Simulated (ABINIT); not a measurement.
## Single-point calculation, with input and output: Rh (part 2 of 2)

Continued. System: Rh (P-1, 1 atom in the cell). Method: Kohn-Sham DFT of a periodic cell, PBEsol, JTH PAW PBE v2.0, no spin polarisation (ABINIT 10.8.3); cutoff 435.38 eV, 3×3×3 k-mesh, methfessel-paxton of 0.1 eV. The structure derives from an entry of the Crystallography Open Database.

Geometry of the input (Å; fractional positions):
```
-0.0393  1.8831  1.9625
1.9019  0.0328  1.8903
1.9247  1.8337  0.0101
Rh 0.0048  0.0035  -0.0058
```

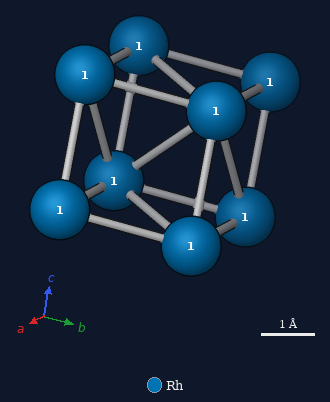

**Figure 1.** The input geometry (ball-and-stick view of the reduced cell, seen slightly off an axis; atoms are numbered from 1 in the order of the input). An atom can appear more than once, as a periodic image.

## The program's output, continued
```
 Mean square residual over all n,k,spin=   91.779E-09; max=  11.479E-06
   0.0000  0.0000  0.0000    1  1.93364E-08 kpt; spin; max resid(k); each band:
  9.45E-13 1.79E-12 9.57E-12 4.47E-12 2.76E-13 1.90E-13 1.74E-13 7.32E-13
  9.00E-14 4.22E-13 2.32E-13 1.44E-10 1.93E-08
   0.3333  0.0000  0.0000    1  4.62362E-06 kpt; spin; max resid(k); each band:
  1.19E-12 3.51E-12 1.95E-12 5.85E-12 8.24E-13 2.56E-13 3.46E-13 5.46E-13
  6.20E-13 2.91E-13 7.09E-13 2.99E-13 4.62E-06
   0.0000  0.3333  0.0000    1  5.70583E-07 kpt; spin; max resid(k); each band:
  1.22E-12 1.55E-12 8.06E-12 2.89E-12 2.57E-13 1.03E-13 6.16E-13 5.77E-13
  3.22E-13 4.69E-13 7.43E-13 7.37E-13 5.71E-07
   0.3333  0.3333  0.0000    1  8.37559E-12 kpt; spin; max resid(k); each band:
  1.56E-12 8.38E-12 6.45E-12 3.62E-12 2.86E-13 3.48E-13 1.54E-12 8.07E-13
  4.49E-13 4.54E-13 1.70E-12 1.66E-12 9.65E-13
  -0.3333  0.3333  0.0000    1  1.87468E-11 kpt; spin; max resid(k); each band:
  1.27E-12 1.88E-12 7.56E-12 7.72E-12 1.96E-13 4.51E-13 7.74E-13 4.54E-13
  8.67E-13 9.55E-13 2.91E-12 6.61E-13 1.87E-11
   0.0000  0.0000  0.3333    1  1.14788E-05 kpt; spin; max resid(k); each band:
  1.17E-12 3.71E-12 4.57E-13 2.10E-12 1.33E-12 2.25E-13 1.23E-13 2.92E-12
  2.21E-13 1.44E-13 1.35E-12 5.20E-13 1.15E-05
   0.3333  0.0000  0.3333    1  6.17412E-12 kpt; spin; max resid(k); each band:
  9.94E-13 3.01E-12 1.02E-12 6.17E-12 4.60E-13 6.77E-13 3.32E-13 1.56E-13
  2.01E-13 3.55E-13 2.67E-12 1.48E-12 2.95E-12
  -0.3333  0.0000  0.3333    1  3.86760E-11 kpt; spin; max resid(k); each band:
  1.18E-12 4.90E-12 6.02E-12 2.29E-13 3.39E-13 6.39E-13 3.87E-13 1.30E-13
  1.11E-13 2.53E-12 7.81E-13 1.56E-12 3.87E-11
   0.0000  0.3333  0.3333    1  3.64485E-12 kpt; spin; max resid(k); each band:
  1.20E-12 3.64E-12 2.25E-12 2.95E-12 3.34E-13 3.79E-13 1.41E-12 5.96E-13
  5.08E-13 3.30E-13 1.40E-12 7.92E-13 3.38E-12
   0.3333  0.3333  0.3333    1  9.72582E-09 kpt; spin; max resid(k); each band:
  1.41E-12 2.86E-12 2.77E-12 4.85E-12 1.19E-13 8.95E-14 3.28E-13 9.81E-13
  2.87E-13 3.76E-13 4.43E-13 3.98E-13 9.73E-09
  -0.3333  0.3333  0.3333    1  2.60106E-10 kpt; spin; max resid(k); each band:
  1.32E-12 5.30E-12 1.66E-12 8.34E-12 2.55E-13 3.32E-13 7.91E-13 3.48E-13
  5.89E-13 5.88E-13 1.51E-12 6.33E-13 2.60E-10
   0.0000 -0.3333  0.3333    1  1.40490E-10 kpt; spin; max resid(k); each band:
  1.20E-12 4.85E-12 7.03E-12 1.88E-12 3.30E-13 6.26E-13 8.03E-13 3.36E-13
  4.58E-13 1.20E-12 1.96E-12 8.19E-13 1.40E-10
   0.3333 -0.3333  0.3333    1  3.63119E-10 kpt; spin; max resid(k); each band:
  1.14E-12 1.59E-12 5.78E-12 8.84E-12 2.67E-13 3.39E-13 2.90E-13 2.15E-13
  2.21E-13 7.21E-13 7.38E-13 8.38E-13 3.63E-10
  -0.3333 -0.3333  0.3333    1  4.07371E-10 kpt; spin; max resid(k); each band:
  1.59E-12 5.47E-12 1.23E-12 4.78E-12 3.81E-13 4.66E-13 1.02E-12 4.57E-13
  4.00E-13 1.33E-12 3.36E-12 7.83E-13 4.07E-10
 reduced coordinates (array xred) for    1 atoms
       0.004767000000      0.003501000000     -0.005820000000
 rms dE/dt=  0.0000E+00; max dE/dt=  0.0000E+00; dE/dt below (all hartree)
    1       0.000000000000      0.000000000000      0.000000000000

 cartesian coordinates (angstrom) at end:
    1     -0.00473033339100    -0.00158040332400     0.01591436391900

 cartesian forces (hartree/bohr) at end:
    1     -0.00000000000000    -0.00000000000000    -0.00000000000000
 frms,max,avg= 0.0000000E+00 0.0000000E+00   0.000E+00  0.000E+00  0.000E+00 h/b

 cartesian forces (eV/Angstrom) at end:
    1     -0.00000000000000    -0.00000000000000    -0.00000000000000
 frms,max,avg= 0.0000000E+00 0.0000000E+00   0.000E+00  0.000E+00  0.000E+00 e/A
 length scales=  1.889726125908  1.889726125908  1.889726125908 bohr
              =  1.000000000000  1.000000000000  1.000000000000 angstroms
 Fermi (or HOMO) energy (hartree) =   0.58811   Average Vxc (hartree)=  -0.49756
 Eigenvalues (hartree) for nkpt=  14  k points:
 kpt#   1, nband= 13, wtk=  0.03704, kpt=  0.0000  0.0000  0.0000 (reduced coord)
  -2.30302   -1.10977   -1.10827   -1.10451    0.30435    0.46865    0.47964    0.49843
   0.55098    0.57096    1.18569    1.34520    1.38238
      occupation numbers for kpt#   1
   2.00000    2.00000    2.00000    2.00000    2.00000    2.00000    2.00000    2.00000
   2.00000    2.00000    0.00000    0.00000    0.00000
 kpt#   2, nband= 13, wtk=  0.07407, kpt=  0.3333  0.0000  0.0000 (reduced coord)
  -2.30037   -1.12350   -1.11201   -1.11015    0.37473    0.47650    0.49927    0.51774
   0.58934    0.59290    1.02943    1.21541    1.46835
      occupation numbers for kpt#   2
   2.00000    2.00000    2.00000    2.00000    2.00000    2.00000    2.00000    2.00000
   0.46915   -0.06926    0.00000    0.00000    0.00000
 kpt#   3, nband= 13, wtk=  0.07407, kpt=  0.0000  0.3333  0.0000 (reduced coord)
  -2.29933   -1.13235   -1.11201   -1.10762    0.37902    0.47635    0.50444    0.53113
   0.58376    0.58780    1.07655    1.20953    1.43113
      occupation numbers for kpt#   3
   2.00000    2.00000    2.00000    2.00000    2.00000    2.00000    2.00000    2.00000
   2.07034    1.14446    0.00000    0.00000    0.00000
 kpt#   4, nband= 13, wtk=  0.07407, kpt=  0.3333  0.3333  0.0000 (reduced coord)
  -2.29882   -1.12941   -1.11550   -1.11201    0.38607    0.39904    0.57665    0.58172
   0.58478    0.60126    1.18342    1.20428    1.21797
      occupation numbers for kpt#   4
   2.00000    2.00000    2.00000    2.00000    2.00000    2.00000    2.00009    2.03374
   2.02470   -0.00001    0.00000    0.00000    0.00000
 kpt#   5, nband= 13, wtk=  0.07407, kpt= -0.3333  0.3333  0.0000 (reduced coord)
  -2.29775   -1.13089   -1.12044   -1.11448    0.40752    0.44437    0.48974    0.55339
   0.59534    0.84534    0.95171    1.03535    1.28776
      occupation numbers for kpt#   5
   2.00000    2.00000    2.00000    2.00000    2.00000    2.00000    2.00000    2.00000
  -0.01775    0.00000    0.00000    0.00000    0.00000
 kpt#   6, nband= 13, wtk=  0.07407, kpt=  0.0000  0.0000  0.3333 (reduced coord)
  -2.29957   -1.13100   -1.11315   -1.10626    0.37798    0.48498    0.49564    0.52709
   0.58246    0.59006    1.06322    1.21189    1.44736
      occupation numbers for kpt#   6
   2.00000    2.00000    2.00000    2.00000    2.00000    2.00000    2.00000    2.00000
   2.05181    0.22839    0.00000    0.00000    0.00000
 kpt#   7, nband= 13, wtk=  0.07407, kpt=  0.3333  0.0000  0.3333 (reduced coord)
  -2.29834   -1.12951   -1.11691   -1.11372    0.38933    0.40212    0.57673    0.58007
   0.59727    0.59838    1.16262    1.20223    1.24044
      occupation numbers for kpt#   7
   2.00000    2.00000    2.00000    2.00000    2.00000    2.00000    2.00011    2.00830
  -0.00239   -0.00057    0.00000    0.00000    0.00000
 kpt#   8, nband= 13, wtk=  0.07407, kpt= -0.3333  0.0000  0.3333 (reduced coord)
  -2.29763   -1.12974   -1.12074   -1.11600    0.40597    0.43688    0.50159    0.55570
   0.59176    0.81475    0.97465    1.07099    1.27211
      occupation numbers for kpt#   8
   2.00000    2.00000    2.00000    2.00000    2.00000    2.00000    2.00000    2.00000
  -0.04904    0.00000    0.00000    0.00000    0.00000
 kpt#   9, nband= 13, wtk=  0.07407, kpt=  0.0000  0.3333  0.3333 (reduced coord)
  -2.29901   -1.12779   -1.11633   -1.11181    0.38420    0.39946    0.57349    0.58167
   0.58637    0.60276    1.17183    1.19926    1.23433
      occupation numbers for kpt#   9
   2.00000    2.00000    2.00000    2.00000    2.00000    2.00000    2.00000    2.03266
   1.71135   -0.00000    0.00000    0.00000    0.00000
 kpt#  10, nband= 13, wtk=  0.07407, kpt=  0.3333  0.3333  0.3333 (reduced coord)
  -2.29987   -1.12858   -1.11252   -1.10771    0.37701    0.46803    0.51181    0.52425
   0.58581    0.59057    1.05498    1.21091    1.43571
      occupation numbers for kpt#  10
   2.00000    2.00000    2.00000    2.00000    2.00000    2.00000    2.00000    2.00000
   1.86244    0.10187    0.00000    0.00000    0.00000
 kpt#  11, nband= 13, wtk=  0.07407, kpt= -0.3333  0.3333  0.3333 (reduced coord)
  -2.29811   -1.12765   -1.12112   -1.11498    0.40230    0.44350    0.49076    0.56078
   0.59607    0.83229    0.94748    1.02407    1.30970
      occupation numbers for kpt#  11
   2.00000    2.00000    2.00000    2.00000    2.00000    2.00000    2.00000    2.00000
  -0.00899    0.00000    0.00000    0.00000    0.00000
 kpt#  12, nband= 13, wtk=  0.07407, kpt=  0.0000 -0.3333  0.3333 (reduced coord)
  -2.29743   -1.13103   -1.12591   -1.11079    0.41669    0.45161    0.47909    0.54235
   0.59652    0.87127    0.95935    1.02679    1.26986
      occupation numbers for kpt#  12
   2.00000    2.00000    2.00000    2.00000    2.00000    2.00000    2.00000    2.00000
  -0.00569    0.00000    0.00000    0.00000    0.00000
 kpt#  13, nband= 13, wtk=  0.07407, kpt=  0.3333 -0.3333  0.3333 (reduced coord)
  -2.29726   -1.13027   -1.12580   -1.11277    0.41482    0.44263    0.49317    0.54303
   0.59219    0.84335    0.98402    1.07144    1.24465
      occupation numbers for kpt#  13
   2.00000    2.00000    2.00000    2.00000    2.00000    2.00000    2.00000    2.00000
  -0.06615    0.00000    0.00000    0.00000    0.00000
 kpt#  14, nband= 13, wtk=  0.07407, kpt= -0.3333 -0.3333  0.3333 (reduced coord)
  -2.29761   -1.12923   -1.12633   -1.11107    0.41188    0.44641    0.48548    0.54959
   0.59522    0.85254    0.95907    1.03049    1.28081
      occupation numbers for kpt#  14
   2.00000    2.00000    2.00000    2.00000    2.00000    2.00000    2.00000    2.00000
  -0.01959    0.00000    0.00000    0.00000    0.00000
 Fermi (or HOMO) energy (eV) =  16.00332   Average Vxc (eV)= -13.53926
 Eigenvalues (   eV  ) for nkpt=  14  k points:
 kpt#   1, nband= 13, wtk=  0.03704, kpt=  0.0000  0.0000  0.0000 (reduced coord)
 -62.66843  -30.19847  -30.15769  -30.05514    8.28167   12.75270   13.05167   13.56290
  14.99281   15.53652   32.26431   36.60480   37.61645
 kpt#   2, nband= 13, wtk=  0.07407, kpt=  0.3333  0.0000  0.0000 (reduced coord)
 -62.59636  -30.57190  -30.25929  -30.20861   10.19694   12.96627   13.58585   14.08835
  16.03664   16.13353   28.01229   33.07301   39.95588
 kpt#   3, nband= 13, wtk=  0.07407, kpt=  0.0000  0.3333  0.0000 (reduced coord)
 -62.56807  -30.81269  -30.25925  -30.13999   10.31373   12.96218   13.72662   14.45286
  15.88505   15.99475   29.29451   32.91286   38.94305
 kpt#   4, nband= 13, wtk=  0.07407, kpt=  0.3333  0.3333  0.0000 (reduced coord)
 -62.55414  -30.73279  -30.35431  -30.25933   10.50558   10.85849   15.69147   15.82939
  15.91276   16.36113   32.20247   32.77010   33.14264
 kpt#   5, nband= 13, wtk=  0.07407, kpt= -0.3333  0.3333  0.0000 (reduced coord)
 -62.52487  -30.77321  -30.48863  -30.32666   11.08920   12.09195   13.32654   15.05844
  16.20004   23.00300   25.89742   28.17337   35.04175
 kpt#   6, nband= 13, wtk=  0.07407, kpt=  0.0000  0.0000  0.3333 (reduced coord)
 -62.57444  -30.77620  -30.29037  -30.10298   10.28535   13.19693   13.48710   14.34272
  15.84946   16.05625   28.93172   32.97723   39.38463
 kpt#   7, nband= 13, wtk=  0.07407, kpt=  0.3333  0.0000  0.3333 (reduced coord)
 -62.54093  -30.73554  -30.39264  -30.30576   10.59412   10.94228   15.69374   15.78448
  16.25259   16.28264   31.63659   32.71422   33.75422
 kpt#   8, nband= 13, wtk=  0.07407, kpt= -0.3333  0.0000  0.3333 (reduced coord)
 -62.52169  -30.74168  -30.49684  -30.36802   11.04705   11.88823   13.64904   15.12149
  16.10274   22.17061   26.52161   29.14319   34.61599
 kpt#   9, nband= 13, wtk=  0.07407, kpt=  0.0000  0.3333  0.3333 (reduced coord)
 -62.55916  -30.68881  -30.37691  -30.25401   10.45469   10.86974   15.60549   15.82808
  15.95588   16.40202   31.88709   32.63358   33.58784
 kpt#  10, nband= 13, wtk=  0.07407, kpt=  0.3333  0.3333  0.3333 (reduced coord)
 -62.58260  -30.71034  -30.27320  -30.14238   10.25896   12.73583   13.92697   14.26550
  15.94074   16.07034   28.70755   32.95051   39.06756
 kpt#  11, nband= 13, wtk=  0.07407, kpt= -0.3333  0.3333  0.3333 (reduced coord)
 -62.53467  -30.68491  -30.50730  -30.34022   10.94713   12.06823   13.35413   15.25966
  16.22002   22.64788   25.78232   27.86632   35.63877
 kpt#  12, nband= 13, wtk=  0.07407, kpt=  0.0000 -0.3333  0.3333 (reduced coord)
 -62.51632  -30.77686  -30.63754  -30.22621   11.33866   12.28896   13.03677   14.75803
  16.23200   23.70858   26.10528   27.94048   34.55453
 kpt#  13, nband= 13, wtk=  0.07407, kpt=  0.3333 -0.3333  0.3333 (reduced coord)
 -62.51153  -30.75629  -30.63466  -30.27995   11.28780   12.04466   13.41992   14.77657
  16.11426   22.94876   26.77644   29.15530   33.86865
 kpt#  14, nband= 13, wtk=  0.07407, kpt= -0.3333 -0.3333  0.3333 (reduced coord)
 -62.52114  -30.72779  -30.64899  -30.23366   11.20793   12.14750   13.21061   14.95506
  16.19686   23.19877   26.09774   28.04110   34.85251
 Total charge density [el/Bohr^3]
)     Maximum=    2.1745E+00  at reduced coord.    0.0000    0.0000    0.0000
)Next maximum=    2.1233E+00  at reduced coord.    0.0333    0.0000    0.0000
)     Minimum=    2.6009E-02  at reduced coord.    0.5000    0.5185    0.4815
)Next minimum=    2.6070E-02  at reduced coord.    0.5000    0.4815    0.5185
   Integrated=    1.7000E+01

--- !EnergyTerms
iteration_state     : {dtset: 1, }
comment             : Components of total free energy in Hartree
kinetic             :  1.49051165244090E+01
hartree             :  1.85260436478599E+01
xc                  : -5.08390370362255E+00
Ewald energy        : -9.23324676009385E+01
psp_core            :  4.05723066452555E+00
local_psp           : -7.20620547781549E+01
PAW spherical_terms :  2.06365322089898E+01
internal            : -1.11353503036932E+02
'-kT*entropy'       :  5.03531105980174E-05
total_energy        : -1.11353452683821E+02
total_energy_eV     : -3.03008181080302E+03
...

--- !EnergyTermsDC
iteration_state     : {dtset: 1, }
comment             : '"Double-counting" decomposition of free energy'
band_energy         : -6.93877551388679E+00
Ewald energy        : -9.23324676009385E+01
psp_core            :  4.05723066452555E+00
xc_dc               : -1.69538440986710E+01
PAW spherical_terms :  8.14349125096445E-01
internal            : -1.11353507423874E+02
'-kT*entropy'       :  5.03531105980174E-05
total_energy_dc     : -1.11353457070764E+02
total_energy_dc_eV  : -3.03008193017782E+03
...

--- !EnergyTermsWithPAWCore
iteration_state     : {dtset: 1, }
comment             : 'Components of total free energy, including PAW core contributions'
Total energy        : -4.78198015733191E+03
Total energy DC     : -4.78198016171885E+03
Total energy (eV)   : -1.30124309081775E+05
Total energy DC (eV): -1.30124309201150E+05
...

 Cartesian components of stress tensor (hartree/bohr^3)
  sigma(1 1)= -7.76459533E-04  sigma(3 2)=  6.86676678E-05
  sigma(2 2)= -5.14774462E-04  sigma(3 1)= -5.22285560E-05
  sigma(3 3)= -8.35388048E-04  sigma(2 1)=  6.03598201E-05

-Cartesian components of stress tensor (GPa)         [Pressure=  2.0856E+01 GPa]
- sigma(1 1)= -2.28442282E+01  sigma(3 2)=  2.02027254E+00
- sigma(2 2)= -1.51451876E+01  sigma(3 1)= -1.53661717E+00
- sigma(3 3)= -2.45779649E+01  sigma(2 1)=  1.77584722E+00

== END DATASET(S) ==============================================================
================================================================================

 -outvars: echo values of variables after computation  --------
            acell      1.8897261259E+00  1.8897261259E+00  1.8897261259E+00 Bohr
           etotal     -1.1135345707E+02
            fcart     -0.0000000000E+00 -0.0000000000E+00 -0.0000000000E+00
            rprim     -3.9334000000E-02  1.8830950000E+00  1.9624630000E+00
                       1.9019270000E+00  3.2811000000E-02  1.8903180000E+00
                       1.9246520000E+00  1.8336750000E+00  1.0086000000E-02
           strten     -7.7645953287E-04 -5.1477446179E-04 -8.3538804828E-04
                       6.8667667799E-05 -5.2228555993E-05  6.0359820060E-05
           xangst     -4.7303333910E-03 -1.5804033240E-03  1.5914363919E-02
             xred      4.7670000000E-03  3.5010000000E-03 -5.8200000000E-03
 Calculation completed.
```

## Results in brief

| quantity | value |
| --- | --- |
| outcome | converged |
| space group (tolerance 0.01 Å) | P-1 (2) |
| electrons treated | 17 |
| free energy | −3030.0819 eV |
| Fermi energy | 16.003 eV |
| gap on the k-point mesh | none (metallic) |
| pressure | 20.86 GPa |
| largest force (length of the vector) | under 0.001 eV/Å |

The k-point mesh may be coarse for a cell of this size, so the results may not be converged.

Hardware used: one thread of Arm Neoverse N1. The host was shared with other jobs.
